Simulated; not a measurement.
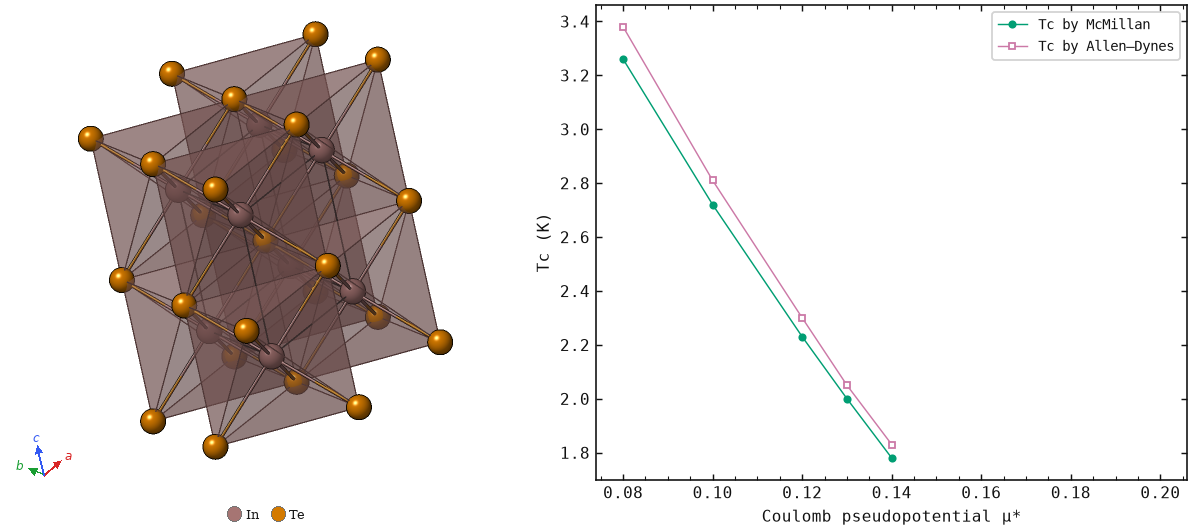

The picture above shows the Tc by McMillan and Tc by Allen–Dynes against Coulomb pseudopotential μ* for InTe, space group Fm-3m (No. 225). The cell is drawn beside the plot.

Cell as given: a = 4.355 Å, b = 4.355 Å, c = 4.355 Å, α = 60.00°, β = 60.00°, γ = 60.00°; 2 atoms.

How it was computed, with an electronic-structure code: plane-wave density functional theory, PAW datasets, Methfessel-Paxton smearing 0.2 eV: electron-phonon coupling from a displaced supercell and closed forms of the transition temperature against the Coulomb pseudopotential; spin fluctuations left out. Level: PBEsol, no spin polarisation.

- PAW set: soft_2
- wave cutoff: 420 eV
- k mesh: 10×10×10
- supercell: (2, 2, 2)
- fine mesh: 20×20×20

The points at Coulomb pseudopotential μ* 0.16 and 0.20 are left out of the plot. What values does the calculation give there?

```json
{"Coulomb pseudopotential μ*": "0.16", "Tc by McMillan (K)": "1.38", "Tc by Allen–Dynes (K)": "1.41"}
{"Coulomb pseudopotential μ*": "0.20", "Tc by McMillan (K)": "0.73", "Tc by Allen–Dynes (K)": "0.75"}
```

Limits of the calculation: no spin-orbit coupling, which matters for these elements; not converged in the fine mesh; small supercell, couplings not converged in it.

The PBEsol phonon run behind this needed 40 s on 8 threads of Intel Xeon Platinum 8488C (Sapphire Rapids), with a peak memory of 3.3 GiB. Launch command: `dft run input.yaml --threads 8 --pin off --max-ram 15360MiB --backend cpu --events-out ev --progress --plain --runs-dir out`. The host was shared, so the time is rough. The program was a development build.
